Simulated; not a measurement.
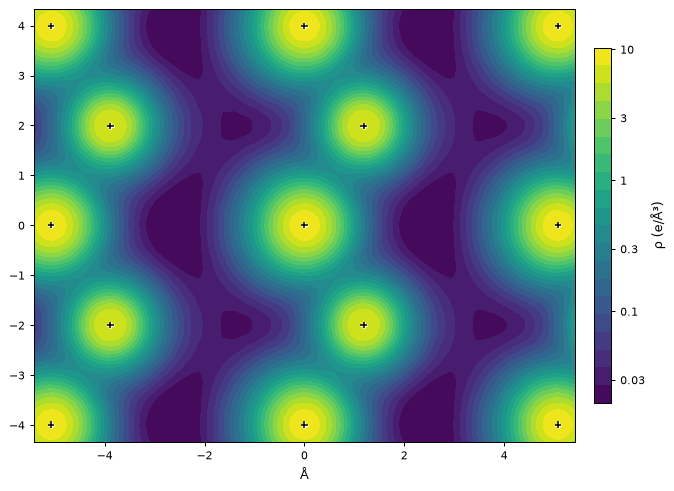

The valence pseudo-density on a plane through atoms (crosses mark nuclei in the plane).

These are results of DFT PBEsol, scalar-relativistic, plane waves, PAW, not measurements.

Candidates:
A. Ag (slab), a = 2.87 Å, b = 2.87 Å, c = 24.02 Å, α = 90.00°, β = 90.00°, γ = 120.00°. 
B. NaHg$_{2}$, a = 5.07 Å, b = 5.07 Å, c = 3.21 Å, α = 90.00°, β = 90.00°, γ = 120.00°. Space group P6/mmm; changed on purpose from its base cell (volume × 1.02, shape and atoms relaxed); computed without spin polarisation.
C. PbO, a = 5.64 Å, b = 5.64 Å, c = 10.14 Å, α = 90.00°, β = 90.00°, γ = 90.00°. Space group P4/nmm; a structure from a database of computed crystals, not necessarily the ambient phase.

Question: Which candidate gave the map?

Answer: Candidate C: PbO on the (11̄0) plane of the calculation cell, which holds Pb and O. Pb–O (2.32 Å): ρ at the midpoint is about 0.46 e/Å³.

Run times: 3 timed runs behind this (inputs of 3 to 16 atoms) took 31 s to 2.7 min of wall time each, on 1 to 2 threads of Arm Neoverse N1 or Arm Neoverse V1. The hosts were shared with other jobs. The program was a development build.
